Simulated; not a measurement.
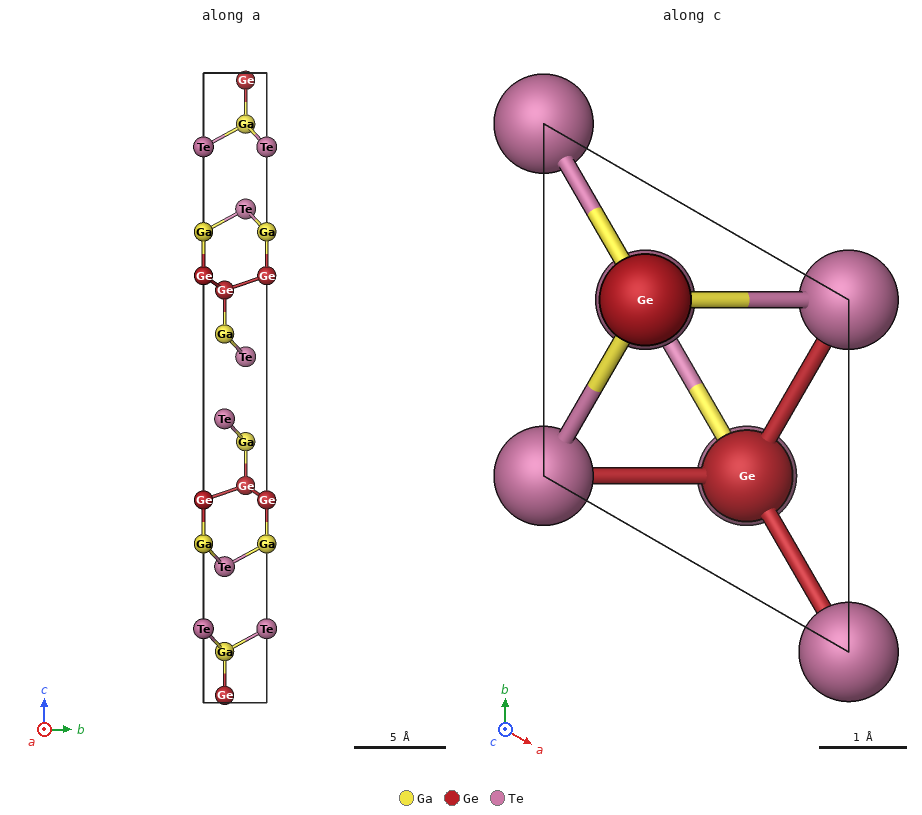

Crystal structure, ball-and-stick style, seen along the a axis and along the c axis. The frame is the conventional unit cell; atoms at its boundary are shown with their periodic copies.

GaGeTe, space group R-3m (No. 166), a = 4.05 Å, b = 4.05 Å, c = 34.93 Å, α = 90.00°, β = 90.00°, γ = 120.00°.

Run with an electronic-structure code, DFT PBEsol, scalar-relativistic, plane waves, PAW and these settings: a kinetic-energy cutoff of 420 eV, k-points about 0.15 Å⁻¹ apart, Gaussian smearing of 0.01 eV, no spin polarisation.

> What does the calculation say: metal or gapped?

A semiconductor at this level, with a gap of 0.12 eV on the k-mesh (the true edges may lie between mesh points, so the gap can be somewhat smaller).

The structure comes from a structure listed in the Materials Project. Atoms and cell were optimised with DFT PBEsol, scalar-relativistic, plane waves, PAW.

Timing: the PBEsol cell relaxation behind this (6 atoms in its input) took 5.8 min of wall time on 2 threads of Intel Xeon Platinum 8259CL (Skylake/Cascade Lake), with a peak memory of 1.4 GiB. The host was shared, and the program was a development build.
